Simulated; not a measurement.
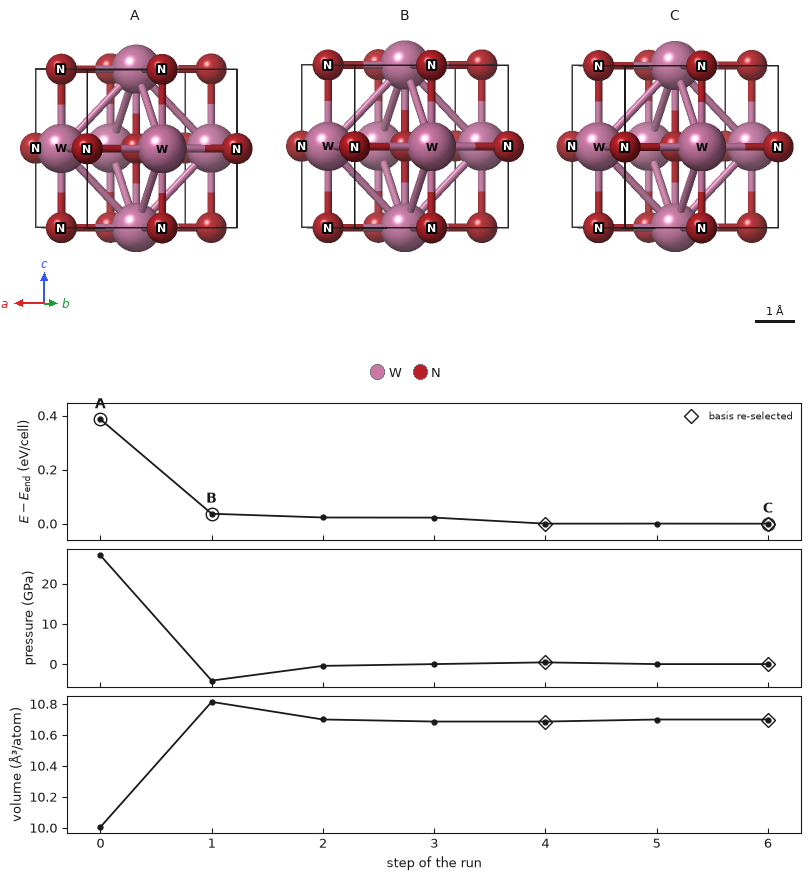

Frames of a relaxation of solid W3N4 (set up in Pm-3m), marked on the history of the run. The picture is a ball-and-stick view of the cell of the calculation, seen from a free direction.

Case: relaxed functional: PBE.

These are results of DFT PBE, scalar-relativistic, plane waves, PAW, not measurements.

Input file:
```yaml
crystal:
  lattice:
    - [4.122, 0.0, 0.0]
    - [0.0, 4.122, 0.0]
    - [0.0, 0.0, 4.122]
  atoms:
    - { symbol: W, position: [0.5, 0.5, 0.0] }
    - { symbol: W, position: [0.0, 0.5, 0.5] }
    - { symbol: W, position: [0.5, 0.0, 0.5] }
    - { symbol: "N", position: [0.5, 0.5, 0.5] }
    - { symbol: "N", position: [0.5, 0.0, 0.0] }
    - { symbol: "N", position: [0.0, 0.5, 0.0] }
    - { symbol: "N", position: [0.0, 0.0, 0.5] }
basis:
  ecutwfc: 420
kpoints:
  mp_grid: { grid: [10, 10, 10] }
hamiltonian:
  xc: pbe
scf:
  occupations: { method: gaussian, width: 0.1 }
output:
  forces: true
  stress: true
  eigenvalues: true
relax:
  adjacent_minimum: "off"
  f_tol: 0.01
  max_steps: 60
  cell: { stress_tol: 0.05 }
```

Command:
```bash
dft run input.yaml --threads 2 --pin off --max-ram 5120MiB --backend cpu --events-out ev --progress --plain --runs-dir out
```

What happens along the run?

Answer. Over 4 accepted moves (6 points after the start) the energy falls by 0.386 eV per cell of the calculation. All forces vanish by symmetry, so only the cell relaxes. Pressure: 27.02 GPa at the start and 0.01 GPa at the end. At 2 points the geometry stayed and the basis and grid were re-selected for the new cell (energy shift of 22.3 meV per cell of the calculation at most each time). The atoms keep their places relative to the cell (all moves are under 0.005 Å). The drawn cell changes as follows: a = b = c 4.122 → 4.215 Å (+2.3 %); the volume changes by +6.9 %. Some distances before and after: W1–W2 2.915 → 2.981 Å, W1–N4 2.061 → 2.108 Å. The space group stays Pm-3m (No. 221). Energy changes below include the shifts from bases selected anew. From step 0 to 1: volume +8.1 %, energy −0.349 eV per cell of the calculation. From step 1 to 6: volume −1.1 %, energy −36.8 meV per cell of the calculation.

| step | E − E(0), meV/atom | pressure, GPa | volume, Å³/atom | note |
| --- | --- | --- | --- | --- |
| 0 | 0.00 | 27.02 | 10.005 |  |
| 1 | -49.87 | -4.09 | 10.814 |  |
| 2 | -51.86 | -0.44 | 10.700 |  |
| 3 | -51.93 | 0.01 | 10.687 |  |
| 4 | -55.12 | 0.44 | 10.687 | same geometry, new basis |
| 5 | -55.09 | 0.01 | 10.700 |  |
| 6 | -55.13 | 0.01 | 10.700 | same geometry, new basis |

Timing: the PBE cell relaxation behind this (7 atoms in its input) took 65 s (wall time) on 2 threads of Intel Xeon at 2.5 GHz (Skylake/Cascade Lake), with a peak memory of 0.46 GiB. The host was shared with other jobs. The program was a development build.
